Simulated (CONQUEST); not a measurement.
**A series of single points on CdO**

System: CdO (Fm-3m, 4 atoms in the cell).
Method: Kohn-Sham DFT of a periodic cell, PBEsol, PseudoDojo NC PBEsol, no spin polarisation (CONQUEST 1.3).

The 7 runs differ only in the geometry, by an even scaling of the cell at fixed fractional positions. The structure derives from an entry of the Crystallography Open Database.

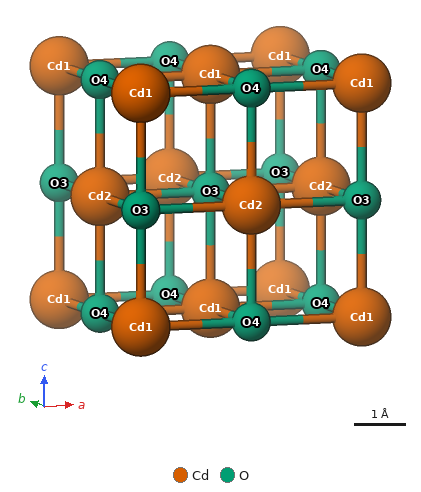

Figure 1. The structure of run 4 (ball-and-stick view of the cell 2 times as large as that of the calculation, set on its symmetry axes, seen slightly off an axis; atoms are numbered from 1 in the order of the input). An atom can appear more than once, as a periodic image.

### Input of run 4
```
IO.Title CdO
IO.Coordinates coords.dat
IO.FractionalAtomicCoords T
IO.Iprint 2
IO.Iprint_init 1
General.NumberOfSpecies 2
General.PseudopotentialType hamann
AtomMove.TypeOfRun static
AtomMove.FullStress T
Grid.PointsAlongX 36
Grid.PointsAlongY 36
Grid.PointsAlongZ 60
DM.SolutionMethod diagon
Diag.MPMesh T
Diag.GammaCentred T
Diag.MPMeshX 8
Diag.MPMeshY 8
Diag.MPMeshZ 6
Diag.kT 0.00183747
minE.SCTolerance 1e-6
SC.MaxIters 100
IO.AtomChargeOutput T
%block ChemicalSpeciesLabel
1 112.410 Cd
2 16.000 O
%endblock
```

Command:
```bash
OMP_NUM_THREADS=1 Conquest
```

Lattice vectors (Å) and fractional positions of run 4:
```
   3.322695    0.000000    0.000000
   0.000000    3.322695    0.000000
   0.000000    0.000000    4.699000
Cd  0.000000  0.000000  0.000000
Cd  0.500000  0.500000  0.500000
O   0.000000  0.000000  0.500000
O   0.500000  0.500000  0.000000
```

Run 3 has the same physical settings and fractional positions; its lattice vectors (Å) are:
```
   3.300394    0.000000    0.000000
   0.000000    3.300394    0.000000
   0.000000    0.000000    4.667462
```

### Results, with one run withheld

| run | volume per atom (Å³) | free energy per atom, from the lowest run given (meV) | pressure (GPa) |
| --- | --- | --- | --- |
| 1 | 12.191 | 30.96 | 12.48 |
| 2 | 12.451 | 14.90 | 7.76 |
| 3 | 12.710 | ? | ? |
| 4 | 12.970 | 0.45 | 1.56 |
| 5 | 13.229 | 0.00 | −1.09 |
| 6 | 13.488 | 4.45 | −3.94 |
| 7 | 13.748 | 12.61 | −6.10 |

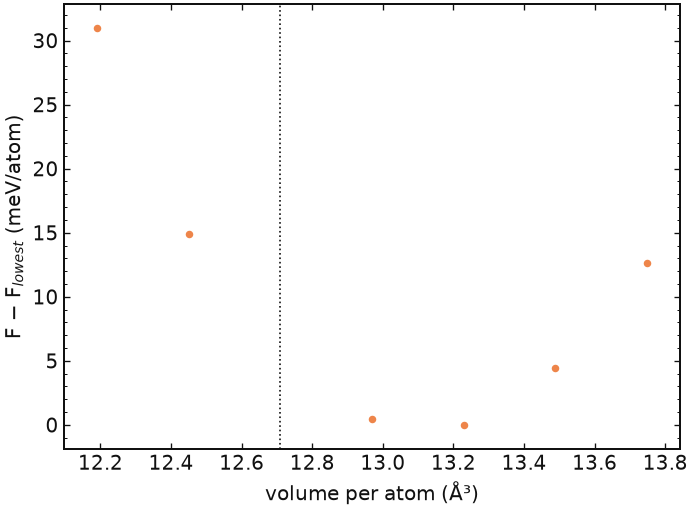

Figure 2. Free energy per atom of the runs given; the dotted line marks run 3.

What should run 3 give?

A cubic polynomial in V^(−2/3) (the Birch–Murnaghan form), fitted to the 6 runs given, misses them by at most 0.23 meV per atom. With x = V^(−2/3) − 0.18093 Å⁻², it reads F = 0.027256 + 782.79 x + 3.9957e+05 x² + 1.3027e+05 x³ (meV per atom). At run 3 it gives 5.01 meV per atom, and the run itself gives 5.05. The slope of the fit gives a pressure −dF/dV of 4.52 GPa there, and the run prints 4.34 GPa. The two needn't agree exactly: the fit is approximate, and the printed stress carries an error of its own. The fit has its minimum at 13.100 Å³ per atom, where V d²F/dV² gives 141 GPa: the bulk modulus at this level, since symmetry fixes the shape and the positions.

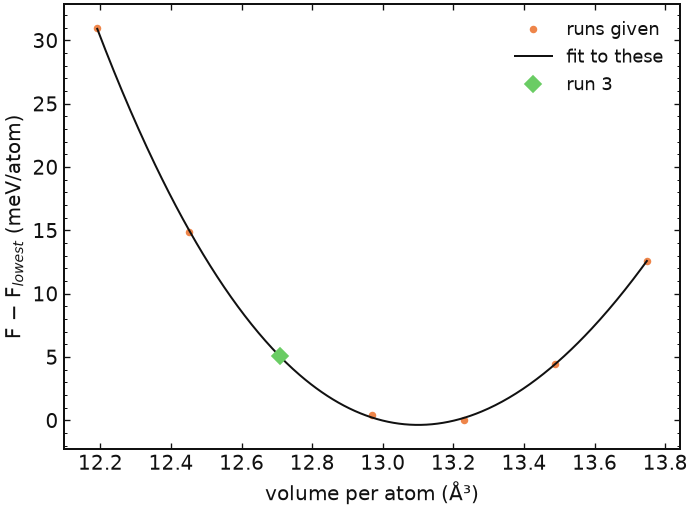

Figure 3. The fit and the withheld run.

### Some lines of the output (run 3)
```
[...]
          DFT Total Energy                 :      -383.257621980163208 Ha
          Free Energy (E-TS)               :      -383.352163906141129 Ha
          DFT Total Energy                 :      -383.350233717150900 Ha
          Free Energy (E-TS)               :      -383.351045637102743 Ha
          DFT Total Energy                 :      -383.350904000712433 Ha
          Free Energy (E-TS)               :      -383.351008273842240 Ha
          DFT Total Energy                 :      -383.350959417659453 Ha
          Free Energy (E-TS)               :      -383.351008124932264 Ha
          DFT Total Energy                 :      -383.350960331630404 Ha
          Free Energy (E-TS)               :      -383.351007702880906 Ha
          DFT Total Energy                 :      -383.350960152073185 Ha
      | Free Energy as E-TS      =      -383.351007702880906 Ha
      |* DFT total energy        =      -383.350960152073185 Ha
    force: Average pressure:      4.33951032 GPa
```

Notes: With a small basis of atomic orbitals these values can differ much from converged plane-wave results.

Timing: 7 timed runs behind this (PBEsol equation of state) took 66 to 87 s of wall time each (median 77 s), on one thread of Intel Xeon 6975P-C (Granite Rapids). The hosts were shared with other jobs.
